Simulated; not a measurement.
System: Ti$_{2}$Al$_{6}$B (slab).

```yaml
crystal:
  lattice:
    - [3.93327, 0.00000, 0.00000]
    - [0.00000, 4.00775, 0.00000]
    - [0.00000, 0.00000, 25.07474]
  atoms:
    - { symbol: Al, position: [0.50000, 0.00000, 0.33899] }
    - { symbol: Al, position: [0.00000, 0.50000, 0.33899] }
    - { symbol: Ti, position: [0.00000, 0.00000, 0.41458] }
    - { symbol: Al, position: [0.50000, 0.50000, 0.42277] }
    - { symbol: Al, position: [0.00000, 0.50000, 0.49790] }
    - { symbol: Ti, position: [0.50000, 0.00000, 0.50604] }
    - { symbol: Al, position: [0.00000, 0.00000, 0.59347] }
    - { symbol: Al, position: [0.50000, 0.50000, 0.57763] }
    - { symbol: B, position: [0.50000, 0.50000, 0.66206] }
```

Relaxed with some atoms held in place (force components of up to 0.4 eV/Å remain on those); computed without spin polarisation.

These are results of DFT PBE, scalar-relativistic, plane waves, PAW, not measurements.

What will maps of the valence pseudo-density and electron localisation function show?

Answer. Al–B (2.12 Å): ρ at the midpoint is about 0.45 e/Å³; the ELF peaks at about 0.90 between the atoms.
Ti–Al (2.69 Å): ρ is about 0.23 e/Å³ halfway; the ELF is about 0.35 at the midpoint.

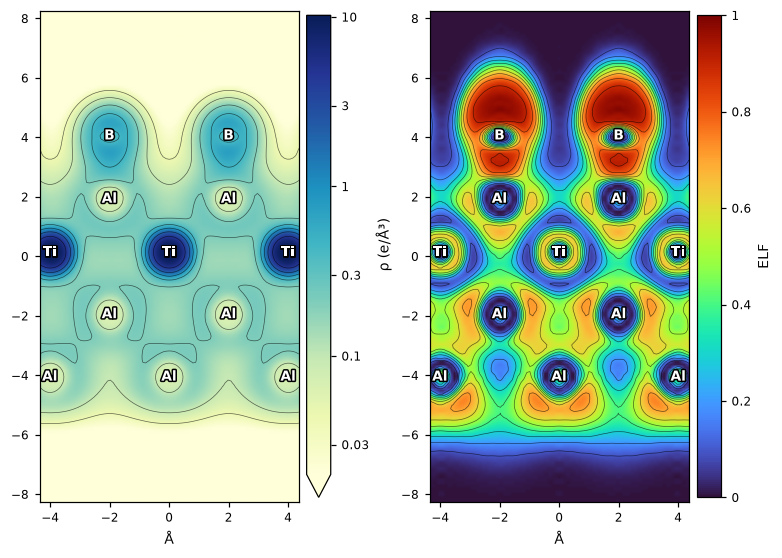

Computed valence pseudo-density and electron localisation function on the (100) plane of the calculation cell, a cut from vacuum to vacuum, in this order. 

Core electrons are frozen (PAW), and the valence fields are smoothed inside the atomic spheres.

The PBE relaxation behind this (9 atoms in its input) took 33 s (wall time) on 2 threads of Intel Xeon 6975P-C (Granite Rapids), with a peak memory of 0.71 GiB. The command was `dft run input.yaml --threads 2 --pin off --max-ram 5120MiB --backend cpu --events-out ev --progress --plain --runs-dir out`. The host was shared, so the time is rough. The program was a development build.
